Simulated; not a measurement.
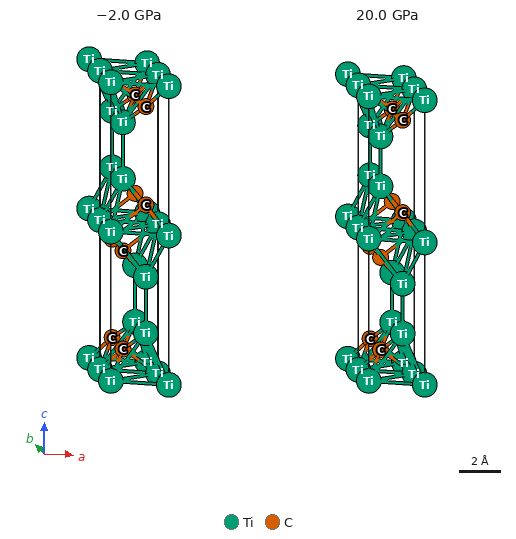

Solid Ti3C2 (set up in P6_3/mmc), relaxed (cell and atoms) at several target pressures. The picture shows the first and the last member. A ball-and-stick model of the cell of the calculation, repeated 1 × 2 × 1 with one cell outlined, seen slightly off an axis.

Computed with an electronic-structure code: DFT PBEsol, scalar-relativistic, plane waves, PAW. (plane-wave cutoff 420 eV; k-point mesh 12 × 12 × 4; occupations gaussian; smearing width 0.1 eV; no spin polarisation; cell and atoms relaxed; force threshold 0.008 eV/Å)

```
pressure (GPa)  volume (Å³/atom)  a (Å)   c (Å)
          −2.0            12.173  3.054  15.069
           0.0            12.009  3.042  14.985
           2.0                 ?      ?       ?
           5.0            11.638  3.014  14.792
          10.0            11.319  2.989  14.631
          20.0            10.775  2.944  14.354
```

Q: One row is withheld. What does the calculation give there?

A: Murnaghan's form V = V₀(1 + B′P/B₀)^(−1/B′), with V₀ = 12.009 Å³ from the row at zero pressure, fits the other rows with B₀ = 151 GPa and B′ = 3.53 (largest miss 0.004 Å³). At 2.0 GPa it gives 12.009 × (1 + 3.53 × 2.0/151)^(−1/3.53) = 11.855 Å³ per atom. The calculation gives 11.852 Å³/atom (a = 3.030 Å, c = 14.904 Å). The estimate is 0.003 Å³/atom too high. From the first member to the last: Ti–Ti 2.850 → 2.517 Å, Ti–Ti 3.054 → 2.944 Å, C–Ti 2.182 → 2.114 Å.

The whole series:

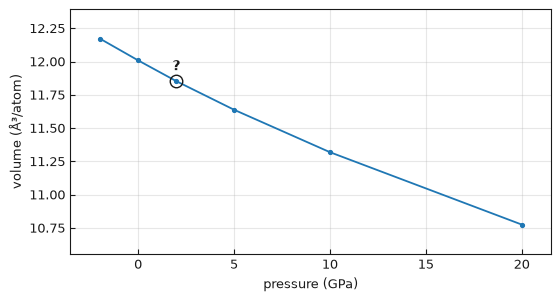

Timing: 6 of the runs behind this (inputs of 10 atoms) needed 49 to 75 s of wall time each (median 53 s), on 2 threads of Arm Neoverse V2 or Intel Xeon Platinum 8375C (Ice Lake). For example: PBEsol cell relaxation, 75 s. Launch command of the longest: `dft run input.yaml --threads 2 --pin off --max-ram 7168MiB --backend cpu --events-out ev --progress --plain --runs-dir out`. The hosts were shared, so the times are rough. The program was a development build.
